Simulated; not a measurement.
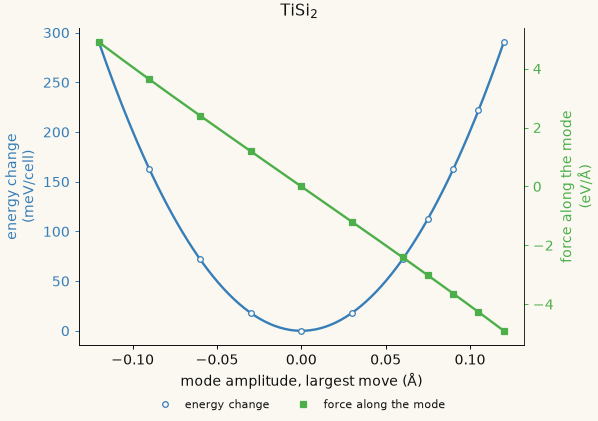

The figure shows the energy change and force along the mode against mode amplitude for TiSi₂, space group Fddd (No. 70).

The given structure:
```xyz
6
Lattice="0.0000 4.1352 4.2796 2.4039 0.0000 4.2796 2.4039 4.1352 0.0000" Properties=species:S:1:pos:R:3 pbc="T T T"
Ti    3.6058    6.2028    6.4194
Ti    2.4039    4.1352    4.2796
Si    1.2019    0.7181    2.1398
Si    1.2019    3.4171    2.1398
Si    2.4039    1.3495    4.2796
Si    2.4039    6.9208    4.2796
```

Displacement pattern for amplitude 1 (x, y, z for each atom, in the order of the cell):
```tsv
atom	x	y	z
Ti1	1.00	0.00	0.00
Ti2	-1.00	0.00	0.00
Si3	0.58	0.00	0.55
Si4	0.58	0.00	-0.55
Si5	-0.58	0.00	-0.55
Si6	-0.58	0.00	0.55
```

How it was computed, with an electronic-structure code: a normal mode of the cell frozen into a crystal at growing amplitude, by plane-wave density functional theory with PAW datasets, free energies less that of the undisturbed cell; scalar-relativistic. Level: PBE, no spin polarisation.

wave cutoff 420 eV; k mesh 14×14×14; occupations Gaussian; smearing width 0.15 eV; k shift (0, 0, 0) (mesh steps); start relaxed.

The points at mode amplitude −0.09, −0.03, 0.06 and 0.12 follow from computed ones by symmetry.

Is the given structure stable along this path?

Answer. Yes: the energy rises on both sides of the starting structure, which is therefore a minimum along this path.

What does the force along the mode do across the range?

Answer. It falls from 4.90 eV/Å at mode amplitude −0.120 Å to −4.90 eV/Å at 0.120 Å, and changes sign near 0.000 Å.

The computed values:

```
mode amplitude, largest move (Å)  energy change (meV/cell)  force along the mode (eV/Å)
                          -0.120                     290.5                         4.90
                          -0.090                     162.5                         3.64
                          -0.060                      72.0                         2.41
                          -0.030                      18.0                         1.20
                           0.000                       0.0                         0.00
                           0.030                      18.0                        -1.20
                           0.060                      72.0                        -2.41
                           0.075                     112.6                        -3.02
                           0.090                     162.5                        -3.64
                           0.105                     221.8                        -4.26
                           0.120                     290.5                        -4.90
```

Time and hardware: 7 of the runs behind this (PBE single point; inputs of 6 atoms) took 15 to 66 s of wall time each (median 50 s), on 1 to 2 threads of AMD EPYC 9R45 (Zen 5) or Intel Xeon at 2.7 GHz. Launch command of the longest: `dft run input.yaml --threads 2 --pin off --max-ram 5120MiB --backend cpu --events-out ev --progress --plain --runs-dir out`. The hosts were shared, and the program was a development build.
